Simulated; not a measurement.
# Li₁₂O₆F (slab): what the fields show

Input

```
crystal:
  lattice:
    - [6.5417290969, 0.0, 0.0]
    - [-3.2708645484, 5.6653035826, 0.0]
    - [0.0, 0.0, 24.6766243012]
  atoms:
    - { symbol: Li, position: [0.5, 0.5, 0.3241934514] }
    - { symbol: Li, position: [0.5, 0.0, 0.3241934514] }
    - { symbol: Li, position: [0.0, 0.5, 0.3241934514] }
    - { symbol: Li, position: [0.0, 0.0, 0.3241934514] }
    - { symbol: O, position: [0.3333333333, 0.1666666667, 0.3512499248] }
    - { symbol: O, position: [0.3333333333, 0.6666666667, 0.3512499248] }
    - { symbol: O, position: [0.8333333333, 0.1666666667, 0.3512499248] }
    - { symbol: O, position: [0.8333333333, 0.6666666667, 0.3512499248] }
    - { symbol: Li, position: [0.6666666667, 0.3333333333, 0.3783063982] }
    - { symbol: Li, position: [0.6666666667, 0.8333333333, 0.3783063982] }
    - { symbol: Li, position: [0.1666666667, 0.3333333333, 0.3783063982] }
    - { symbol: Li, position: [0.1666666667, 0.8333333333, 0.3783063982] }
    - { symbol: Li, position: [0.8333333333, 0.6666666667, 0.4324193452] }
    - { symbol: Li, position: [0.8333333333, 0.1666666667, 0.4324193452] }
    - { symbol: Li, position: [0.3333333333, 0.6666666667, 0.4324193452] }
    - { symbol: Li, position: [0.3333333333, 0.1666666667, 0.4324193452] }
    - { symbol: O, position: [0.6666666667, 0.3333333333, 0.4594889845] }
    - { symbol: O, position: [0.6666666667, 0.8333333333, 0.4594889845] }
    - { symbol: O, position: [0.1666666667, 0.3333333333, 0.4594889845] }
    - { symbol: O, position: [0.1666666667, 0.8333333333, 0.4594889845] }
    - { symbol: Li, position: [0.0, 0.5, 0.4865418842] }
    - { symbol: Li, position: [0.0, 0.0, 0.4865418842] }
    - { symbol: Li, position: [0.5, 0.5, 0.4865418842] }
    - { symbol: Li, position: [0.5, 0.0, 0.4865418842] }
    - { symbol: Li, position: [0.1666666667, 0.8333333333, 0.5406367874] }
    - { symbol: Li, position: [0.1666666667, 0.3333333333, 0.5406367874] }
    - { symbol: Li, position: [0.6666666667, 0.8333333333, 0.5406367874] }
    - { symbol: Li, position: [0.6666666667, 0.3333333333, 0.5406367874] }
    - { symbol: O, position: [0.0, 0.5, 0.568032878] }
    - { symbol: O, position: [0.0, 0.0, 0.568032878] }
    - { symbol: O, position: [0.5, 0.5, 0.568032878] }
    - { symbol: O, position: [0.5, 0.0, 0.568032878] }
    - { symbol: Li, position: [0.3333333333, 0.6666666667, 0.5931060068] }
    - { symbol: Li, position: [0.3333333333, 0.1666666667, 0.5931060068] }
    - { symbol: Li, position: [0.8333333333, 0.6666666667, 0.5931060068] }
    - { symbol: Li, position: [0.8333333333, 0.1666666667, 0.5931060068] }
    - { symbol: F, position: [-0.1455394695, 0.4656100817, 0.6701019515] }
    - { symbol: F, position: [0.0833333333, 0.6666666667, 0.6701019515] }
basis:
  ecutwfc: 420
kpoints:
  mp_grid: { grid: [3, 3, 1] }
hamiltonian:
  xc: pbe
scf:
  occupations: { method: gaussian, width: 0.05 }
output:
  forces: true
  eigenvalues: true
  write_density: true
  write_potential: true
  elf: true
  volumetric_format: npy
relax:
  adjacent_minimum: "off"
  f_tol: 0.04
  max_steps: 100
  constraints: [{ sites: [0, 1, 2, 3, 4, 5, 6, 7, 8, 9, 10, 11, 12, 13, 14, 15] }]
efield:
  axis: 3
  dipole_correction: true
  ramp_width: 0.04
```

Launched as:

```sh
dft run input.yaml --threads 4 --pin off --max-ram 12288MiB --backend cpu --events-out ev --progress --plain --runs-dir out
```

The fields are those of the run's last geometry, not of the input's.

Relaxed with some atoms or directions held in place (force components of up to 0.3 eV/Å remain).

Method: DFT PBE, scalar-relativistic, plane waves, PAW.

Core electrons are frozen (PAW), and the valence fields are smoothed inside the atomic spheres.

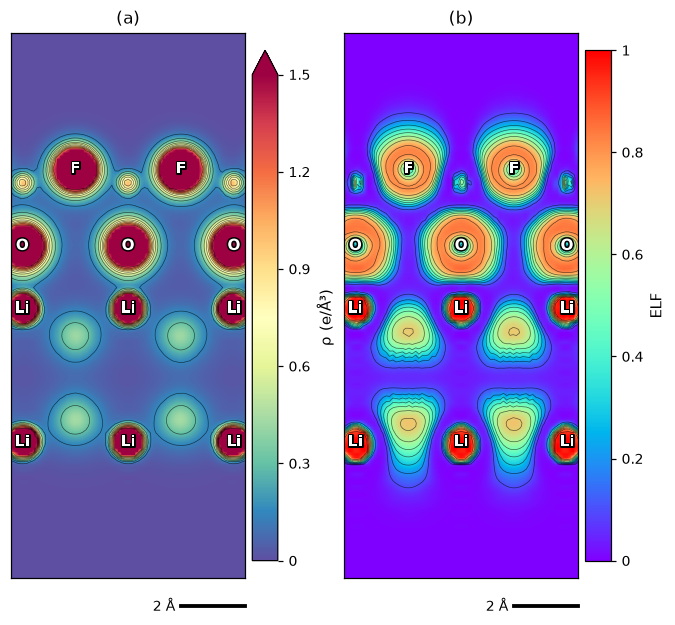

Figure 1. (a) valence charge density (pseudo); (b) electron localisation function on the (11̄0) plane of the calculation cell, a cut from vacuum to vacuum.

**What does the map show?**

- Atoms in the plane: Li, O and F.
- Atoms just off the plane (O, 0.9 Å away and Li, 0.5 Å away) can leave unmarked features too.
- Li–O (1.94 Å): the density is about 0.41 e/Å³ at the midpoint; the ELF peaks at about 0.85 in the valence shell of O, 0.7 Å from its nucleus, and is about 0.60 at the midpoint.
- The density dies away to nearly zero in the vacuum.
- The features right at Li lie inside the PAW spheres, where the map follows smoothed inner orbitals and isn't to be read closely.

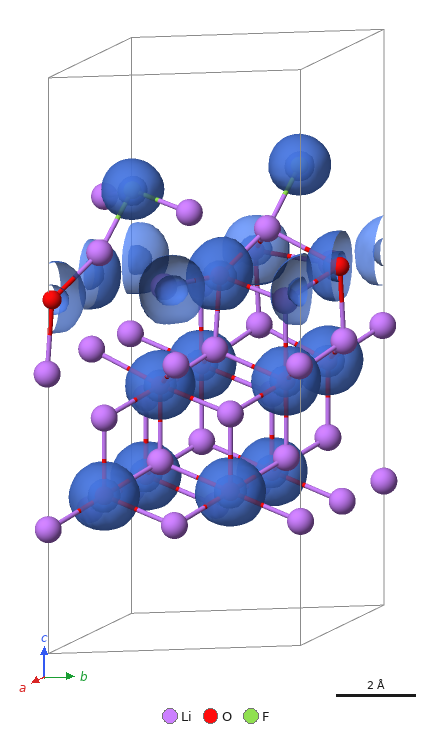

Figure 2. Isosurface of the electron localisation function at 0.75 (blue), seen slightly off an axis. Core shells and regions of very low density are left out. Sticks mark near contacts.

**Identify the bonds, lone pairs and shells in this picture.**

At this value the surface marks out two regions wrapped around F (the valence shell of each) and twelve regions wrapped around O (the valence shell of each), counted in one cell of 38 atoms. Counts are for one cell; the picture repeats the cell along the surface.


Li–F (1.76 Å): the ELF peaks at about 0.80 in the valence shell of F, 0.6 Å from its nucleus, and is about 0.50 at the midpoint. Li–O (1.89 Å): the ELF peaks at about 0.80 in the valence shell of O, 0.6 Å from its nucleus, and is about 0.55 at the midpoint.

**Metal or insulator at this level of theory?**

It is metallic or semimetallic at this level of theory: no gap opens.

Cost: a run of the PBE relaxation behind this (38 atoms in its input) took 8.6 min of wall time on 4 threads of Arm Neoverse V2, with a peak memory of 2.3 GiB. The host was shared with other jobs. The program was a development build.
